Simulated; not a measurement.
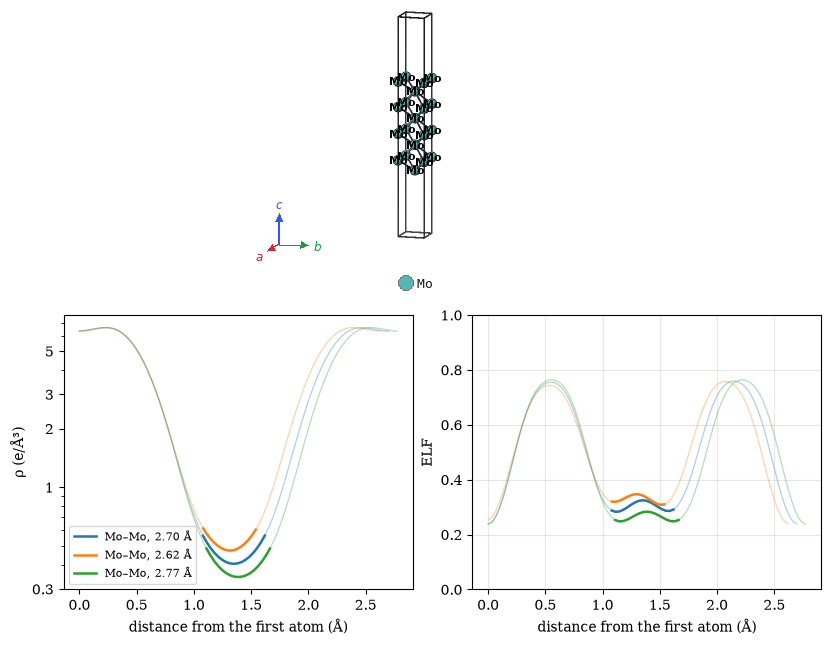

Figure. Mo (slab). Valence electron density and electron localisation function along straight lines between neighbouring atoms. Thin, pale parts lie inside the atomic spheres. The structure is drawn too.

Computed without spin polarisation.

The calculation used DFT PBE, scalar-relativistic, plane waves, PAW.

Core electrons are frozen (PAW), and the valence fields are smoothed inside the atomic spheres.

```cif
data_structure
_symmetry_space_group_name_H-M 'P 1'
_symmetry_Int_Tables_number 1
_cell_length_a 3.1604
_cell_length_b 3.1604
_cell_length_c 26.0615
_cell_angle_alpha 90.000
_cell_angle_beta 90.000
_cell_angle_gamma 90.000
_cell_volume 260.31
loop_
_atom_site_label
_atom_site_type_symbol
_atom_site_fract_x
_atom_site_fract_y
_atom_site_fract_z
_atom_site_occupancy
Mo1 Mo 0.50000 0.50000 0.29430 1
Mo2 Mo 0.00000 0.00000 0.34672 1
Mo3 Mo 0.50000 0.50000 0.41052 1
Mo4 Mo 0.00000 0.00000 0.46852 1
Mo5 Mo 0.50000 0.50000 0.53148 1
Mo6 Mo 0.00000 0.00000 0.58948 1
Mo7 Mo 0.50000 0.50000 0.65328 1
Mo8 Mo 0.00000 0.00000 0.70570 1
```

**Compare the contacts.**

Mo–Mo (2.70 Å): ρ is about 0.4 e/Å³ halfway; the ELF is about 0.35 at the midpoint.
Mo–Mo (2.62 Å): ρ at the midpoint is about 0.47 e/Å³; the ELF is about 0.35 at the midpoint.
Mo–Mo (2.77 Å): the density is about 0.35 e/Å³ at the midpoint; the ELF is about 0.30 at the midpoint: no localised pair shows between them.

Timing: the PBE relaxation behind this (8 atoms in its input) took 5.4 min on one thread of Intel Xeon at 2.7 GHz, with a peak memory of 0.63 GiB. Launch command: `dft run input.yaml --threads 1 --pin off --max-ram 2560MiB --backend cpu --events-out ev --progress --plain --runs-dir out`. The host was shared, and the program was a development build.
